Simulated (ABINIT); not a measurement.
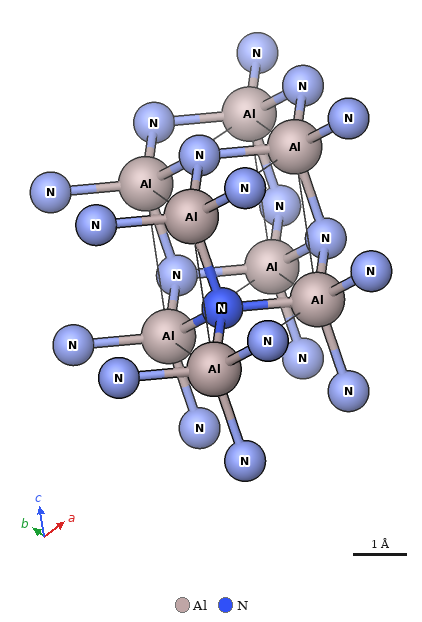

The structure (ball-and-stick view of the cell of the calculation, seen slightly off an axis; neighbours outside the cell are drawn fainter).

## Single-point calculation of AlN

System: AlN (2 atoms in the cell).
Method: Kohn-Sham DFT of a periodic cell, LDA, JTH PAW LDA v2.0, no spin polarisation (ABINIT 10.8.3).

The structure derives from a Materials Project entry.

Log
```
.Version 10.8.3 of ABINIT
 Symmetries : space group P1 (#  1); Bravais aP (primitive triclinic)
================================================================================
 Values of the parameters that define the memory need of the present run
     intxc =       0    ionmov =       0      iscf =      17    lmnmax =       8
     lnmax =       4     mgfft =      30  mpssoang =       2    mqgrid =    3001
     natom =       2  nloc_mem =       2    nspden =       1   nspinor =       1
    nsppol =       1      nsym =       1    n1xccc =       1    ntypat =       2
    occopt =       3   xclevel =       1
       mpw =         914          nfft =       27000          nkpt =         504
 PAW method is used; the additional fine FFT grid is defined by:
   mgfftf=        45    nfftf =     91125
================================================================================
================================================================================

--------------------------------------------------------------------------------
------------- Echo of variables that govern the present computation ------------
--------------------------------------------------------------------------------
 -outvars: echo values of preprocessed input variables --------
            acell      1.8897261259E+00  1.8897261259E+00  1.8897261259E+00 Bohr
              amu      2.69815390E+01  1.40067400E+01
          chkprim           0
      chksymtnons           0
             ecut      2.60000000E+01 Hartree
                       outvar_i_n : Printing only first  50 k-points.
              ixc           7
                       outvar_i_n : Printing only first  50 k-points.
         kptrlatt       10    0    0      0   10    0      0    0   10
          kptrlen      5.83667106E+01
            natom           2
            nband           8
            ngfft          30      30      30
          ngfftdg          45      45      45
             nkpt         504
            nstep         100
             nsym           1
           ntypat           2
                       prtocc : prtvol=0, do not print more k-points.
           occopt           3
        pawecutdg      6.36000000E+01 Hartree
           prtden           0
        prtebands           0
           prteig           0
            prtwf           0
            rprim      0.0000000000E+00  2.1839935596E+00  2.1839935596E+00
                       2.1839935596E+00  0.0000000000E+00  2.1839935596E+00
                       2.1839935596E+00  2.1839935596E+00  0.0000000000E+00
          spgroup           1
           tolsym      1.00000000E-06
           tolvrs      1.00000000E-09
           tsmear      3.67493000E-03 Hartree
            typat      1  2
           useylm           1
                       outvars : Printing only first  50 k-points.
           xangst      1.1555509924E-02  2.5380189156E-02 -1.2282779779E-02
                       1.0878515600E+00  1.0694972781E+00  1.1007152821E+00
            xcart      2.1836749001E-02  4.7961606529E-02 -2.3211089848E-02
                       2.0557415141E+00  2.0210569481E+00  2.0800504258E+00
             xred      3.5300000000E-04 -5.9770000000E-03  1.1268000000E-02
                       2.4779400000E-01  2.5619800000E-01  2.4190400000E-01
            znucl       13.00000    7.00000

================================================================================

 chkinp: Checking input parameters for consistency.

================================================================================
== DATASET  1 ==================================================================

--- !DatasetInfo
iteration_state: {dtset: 1, }
dimensions: {natom: 2, nkpt: 504, mband: 8, nsppol: 1, nspinor: 1, nspden: 1, mpw: 914, }
cutoff_energies: {ecut:  26.0, pawecutdg:  63.6, }
electrons: {nelect:   8.00000000E+00, charge:   0.00000000E+00, occopt:   3.00000000E+00, tsmear:   3.67493000E-03, }
meta: {optdriver: 0, ionmov: 0, optcell: 0, iscf: 17, paral_kgb: 0, }
...

 Exchange-correlation functional for the present dataset will be:
  LDA: Perdew-Wang 92 LSD fit to Ceperley-Alder data - ixc=7
  J.P.Perdew and Y.Wang, PRB 45, 13244 (1992)

 Real(R)+Recip(G) space primitive vectors, cartesian coordinates (Bohr,Bohr^-1):
 R(1)=  0.0000000  4.1271497  4.1271497  G(1)= -0.1211490  0.1211490  0.1211490
 R(2)=  4.1271497  0.0000000  4.1271497  G(2)=  0.1211490 -0.1211490  0.1211490
 R(3)=  4.1271497  4.1271497  0.0000000  G(3)=  0.1211490  0.1211490 -0.1211490
 Unit cell volume ucvol=  1.4059849E+02 bohr^3
 Angles (23,13,12)=  6.00000000E+01  6.00000000E+01  6.00000000E+01 degrees

 Coarse grid specifications (used for wave-functions):

 getcut: wavevector=  0.0000  0.0000  0.0000  ngfft=  30  30  30
         ecut(hartree)=     26.000   => boxcut(ratio)=   2.24175

 getcut : COMMENT -
  Note that boxcut > 2.2 ; recall that boxcut=Gcut(box)/Gcut(sphere) = 2
  is sufficient for exact treatment of convolution.
  Such a large boxcut is a waste : you could raise ecut
  e.g. ecut=   32.665240 Hartrees makes boxcut=2

 Fine grid specifications (used for densities):

 getcut: wavevector=  0.0000  0.0000  0.0000  ngfft=  45  45  45
         ecut(hartree)=     63.600   => boxcut(ratio)=   2.09988

--- Pseudopotential description ------------------------------------------------
- pspini: atom type   1  psp file is ./Al.LDA_PW-JTH.xml
 Pseudopotential format is: paw10
 basis_size (lnmax)=  4 (lmn_size=  8), orbitals=   0   0   1   1
 Spheres core radius: rc_sph= 1.90363307
 Shapefunction is SIN type: shapef(r)=[sin(pi*r/rshp)/(pi*r/rshp)]**2
 Radius for shape functions =  1.60786206
 Compensation charge density is not taken into account in XC energy/potential

- pspini: atom type   2  psp file is ./N.LDA_PW-JTH.xml
 Pseudopotential format is: paw10
 basis_size (lnmax)=  4 (lmn_size=  8), orbitals=   0   0   1   1
 Spheres core radius: rc_sph= 1.20497474
 Shapefunction is SIN type: shapef(r)=[sin(pi*r/rshp)/(pi*r/rshp)]**2
 Radius for shape functions =  1.00243812
 Compensation charge density is not taken into account in XC energy/potential

  -1.24649991E+01                                ecore*ucvol(ha*bohr**3)
--------------------------------------------------------------------------------

================================================================================

--- !BeginCycle
iteration_state: {dtset: 1, }
solver: {iscf: 17, nstep: 100, nline: 4, wfoptalg: 10, }
tolerances: {tolvrs: 1.00E-09, }
...

     iter   Etot(hartree)      deltaE(h)  residm     nres2
 ETOT  1  -12.347125797378    -1.235E+01 1.892E-01 6.157E+01
 ETOT  2  -12.288338303785     5.879E-02 3.504E-02 1.653E+01
 ETOT  3  -12.277320947271     1.102E-02 3.618E-03 1.314E+00
 ETOT  4  -12.276958191085     3.628E-04 2.643E-03 5.835E-02
 ETOT  5  -12.276930705638     2.749E-05 4.777E-04 6.164E-03
 ETOT  6  -12.276930398862     3.068E-07 7.145E-04 3.836E-04
 ETOT  7  -12.276930176168     2.227E-07 1.014E-04 6.168E-05
 ETOT  8  -12.276930150118     2.605E-08 2.942E-04 4.467E-06
 ETOT  9  -12.276930146844     3.274E-09 1.500E-04 2.316E-07
 ETOT 10  -12.276930146807     3.780E-11 1.568E-04 2.434E-08
 ETOT 11  -12.276930146789     1.788E-11 2.357E-04 5.826E-11

 At SCF step   11       nres2   =  5.83E-11 < tolvrs=  1.00E-09 =>converged.

 Cartesian components of stress tensor (hartree/bohr^3)
  sigma(1 1)=  1.18760201E-04  sigma(3 2)= -2.47524259E-05
  sigma(2 2)=  1.32154583E-04  sigma(3 1)= -1.01365288E-04
  sigma(3 3)=  1.20113164E-04  sigma(2 1)=  3.88607374E-05

--- !ResultsGS
iteration_state: {dtset: 1, }
comment   : Summary of ground state results
lattice_vectors:
- [  0.0000000,   4.1271497,   4.1271497, ]
- [  4.1271497,   0.0000000,   4.1271497, ]
- [  4.1271497,   4.1271497,   0.0000000, ]
lattice_lengths: [   5.83667,    5.83667,    5.83667, ]
lattice_angles: [ 60.000,  60.000,  60.000, ] # degrees, (23, 13, 12)
lattice_volume:   1.4059849E+02
convergence: {deltae:  1.788E-11, res2:  5.826E-11, residm:  2.357E-04, diffor: null, }
etotal    :  -1.22769301E+01
entropy   :   0.00000000E+00
fermie    :   3.20927346E-01
cartesian_stress_tensor: # hartree/bohr^3
- [  1.18760201E-04,   3.88607374E-05,  -1.01365288E-04, ]
- [  3.88607374E-05,   1.32154583E-04,  -2.47524259E-05, ]
- [ -1.01365288E-04,  -2.47524259E-05,   1.20113164E-04, ]
pressure_GPa:  -3.6387E+00
xred      :
- [  3.5300E-04,  -5.9770E-03,   1.1268E-02, Al]
- [  2.4779E-01,   2.5620E-01,   2.4190E-01,  N]
cartesian_forces: # hartree/bohr
- [ -3.19679354E-03,  -1.28532271E-02,   4.98199490E-03, ]
- [  3.19679354E-03,   1.28532271E-02,  -4.98199490E-03, ]
force_length_stats: {min:   1.41508024E-02, max:   1.41508024E-02, mean:   1.41508024E-02, }
...

 Integrated electronic density in atomic spheres:
 ------------------------------------------------
 Atom  Sphere_radius  Integrated_density
    1        1.90363          0.92876562
    2        1.20497          2.61511063

================================================================================

 ----iterations are completed or convergence reached----

 Mean square residual over all n,k,spin=   10.734E-08; max=  23.574E-05
 reduced coordinates (array xred) for    2 atoms
       0.000353000000     -0.005977000000      0.011268000000
       0.247794000000      0.256198000000      0.241904000000
 rms dE/dt=  4.2808E-02; max dE/dt=  6.6404E-02; dE/dt below (all hartree)
    1       0.032458365964     -0.007307962009      0.066403735376
    2      -0.032513141295      0.007427624509     -0.066077940193

 cartesian coordinates (angstrom) at end:
    1      0.01155550992384     0.02538018915611    -0.01228277977919
    2      1.08785156002388     1.06949727814900     1.10071528208992

 cartesian forces (hartree/bohr) at end:
    1     -0.00319679353650    -0.01285322712806     0.00498199490190
    2      0.00319679353650     0.01285322712806    -0.00498199490190
 frms,max,avg= 8.1699696E-03 1.2853227E-02  -3.030E-05 -9.168E-06  1.580E-05 h/b

 cartesian forces (eV/Angstrom) at end:
    1     -0.16438573305308    -0.66093951311589     0.25618447818606
    2      0.16438573305308     0.66093951311589    -0.25618447818606
 frms,max,avg= 4.2011673E-01 6.6093951E-01  -1.558E-03 -4.715E-04  8.127E-04 e/A
 length scales=  1.889726125908  1.889726125908  1.889726125908 bohr
              =  1.000000000000  1.000000000000  1.000000000000 angstroms
 Fermi (or HOMO) energy (hartree) =   0.32093   Average Vxc (hartree)=  -0.40205
 Eigenvalues (hartree) for nkpt= 504  k points:
 kpt#   1, nband=  8, wtk=  0.00100, kpt=  0.0000  0.0000  0.0000 (reduced coord)
  -0.28936    0.25121    0.25495    0.26169    0.41091    0.70802    0.70877    0.70926
      occupation numbers for kpt#   1
   2.00000    2.00000    2.00000    2.00000    0.00000    0.00000    0.00000    0.00000
 prteigrs : prtvol=0 or 1, do not print more k-points.

--- !EnergyTerms
iteration_state     : {dtset: 1, }
comment             : Components of total free energy in Hartree
kinetic             :  6.98484947964208E+00
hartree             :  2.80981774152022E+00
xc                  : -3.84975290036967E+00
Ewald energy        : -1.08977077284498E+01
psp_core            : -8.86567067963166E-02
local_psp           : -9.07705815834669E+00
PAW spherical_terms :  1.84157782237735E+00
internal            : -1.22769304504229E+01
'-kT*entropy'       : -3.46940579252952E-10
total_energy        : -1.22769304507698E+01
total_energy_eV     : -3.34072296410943E+02
...

--- !EnergyTermsDC
iteration_state     : {dtset: 1, }
comment             : '"Double-counting" decomposition of free energy'
band_energy         :  5.71182528235396E-01
Ewald energy        : -1.08977077284498E+01
psp_core            : -8.86567067963166E-02
xc_dc               : -2.25854415985918E+00
PAW spherical_terms :  3.96795920428167E-01
internal            : -1.22769301464418E+01
'-kT*entropy'       : -3.46940579252952E-10
total_energy_dc     : -1.22769301467887E+01
total_energy_dc_eV  : -3.34072288139196E+02
...

--- !EnergyTermsWithPAWCore
iteration_state     : {dtset: 1, }
comment             : 'Components of total free energy, including PAW core contributions'
Total energy        : -2.96422191611980E+02
Total energy DC     : -2.96422191307999E+02
Total energy (eV)   : -8.06605874783378E+03
Total energy DC (eV): -8.06605873956204E+03
...

 Cartesian components of stress tensor (hartree/bohr^3)
  sigma(1 1)=  1.18760201E-04  sigma(3 2)= -2.47524259E-05
  sigma(2 2)=  1.32154583E-04  sigma(3 1)= -1.01365288E-04
  sigma(3 3)=  1.20113164E-04  sigma(2 1)=  3.88607374E-05

-Cartesian components of stress tensor (GPa)         [Pressure= -3.6387E+00 GPa]
- sigma(1 1)=  3.49404574E+00  sigma(3 2)= -7.28241514E-01
- sigma(2 2)=  3.88812206E+00  sigma(3 1)= -2.98226974E+00
- sigma(3 3)=  3.53385128E+00  sigma(2 1)=  1.14332237E+00

== END DATASET(S) ==============================================================
================================================================================

 -outvars: echo values of variables after computation  --------
            acell      1.8897261259E+00  1.8897261259E+00  1.8897261259E+00 Bohr
           etotal     -1.2276930147E+01
            fcart     -3.1967935365E-03 -1.2853227128E-02  4.9819949019E-03
                       3.1967935365E-03  1.2853227128E-02 -4.9819949019E-03
            rprim      0.0000000000E+00  2.1839935596E+00  2.1839935596E+00
                       2.1839935596E+00  0.0000000000E+00  2.1839935596E+00
                       2.1839935596E+00  2.1839935596E+00  0.0000000000E+00
           strten      1.1876020080E-04  1.3215458269E-04  1.2011316371E-04
                      -2.4752425939E-05 -1.0136528802E-04  3.8860737441E-05
           xangst      1.1555509924E-02  2.5380189156E-02 -1.2282779779E-02
                       1.0878515600E+00  1.0694972781E+00  1.1007152821E+00
             xred      3.5300000000E-04 -5.9770000000E-03  1.1268000000E-02
                       2.4779400000E-01  2.5619800000E-01  2.4190400000E-01
 Calculation completed.
```

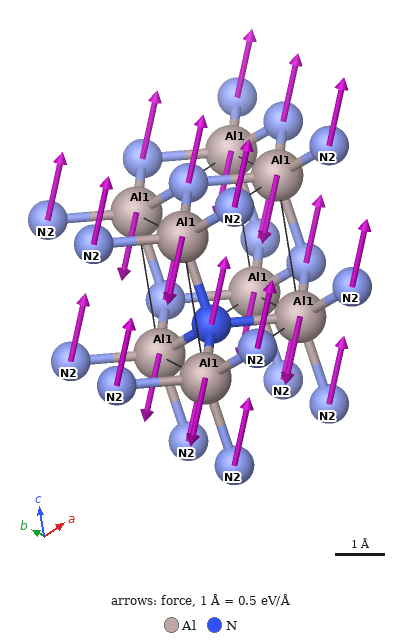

Forces on the atoms as pink arrows (ball-and-stick view of the cell of the calculation, seen slightly off an axis; neighbours outside the cell are drawn fainter; atoms are numbered from 1 in the order of the input). The largest act on Al1 (0.73 eV/Å); N2 (0.73 eV/Å). The geometry is not a stationary point of this energy.

The run was set up as follows.

The input
```
# Pseudopotentials
pp_dirpath "./"
pseudos "Al.LDA_PW-JTH.xml, N.LDA_PW-JTH.xml"

# Structure
acell 3*1.0 Angstrom
rprim
     0.0000000000     2.1839935596     2.1839935596
     2.1839935596     0.0000000000     2.1839935596
     2.1839935596     2.1839935596     0.0000000000
ntypat 2
znucl 13 7
natom 2
typat 1 2
xred
     0.0003530000    -0.0059770000     0.0112680000
     0.2477940000     0.2561980000     0.2419040000
chkprim 0
chksymtnons 0
tolsym 1.0e-6

# Plane-wave basis
ecut 26.0
pawecutdg 63.6

# k points
kptopt 1
ngkpt 10 10 10
nshiftk 1
shiftk 0.0 0.0 0.0

# Exchange and correlation
ixc 7

# Bands and occupations
nband 8
occopt 3
tsmear 0.00367493

# SCF cycle
nstep 100
tolvrs 1.0e-9

# Output
iomode 3
prtwf 0
prtden 0
prteig 0
prtebands 0
```

Command:
```bash
abinit run.abi > log 2>&1
```

Key numbers

| quantity | value |
| --- | --- |
| outcome | converged |
| space group (tolerance 0.01 Å) | Cm (8) |
| electrons treated | 8 |
| free energy | −334.0723 eV |
| Fermi energy | 8.733 eV |
| gap on the k-point mesh | 3.07 eV |
| pressure | −3.64 GPa |
| largest force (length of the vector) | 0.728 eV/Å |
| hardware | 1 thread of Arm Neoverse V1, 24 GiB of memory available, shared host |
| wall time | 1.8 min |
| peak memory | 0.18 GiB |
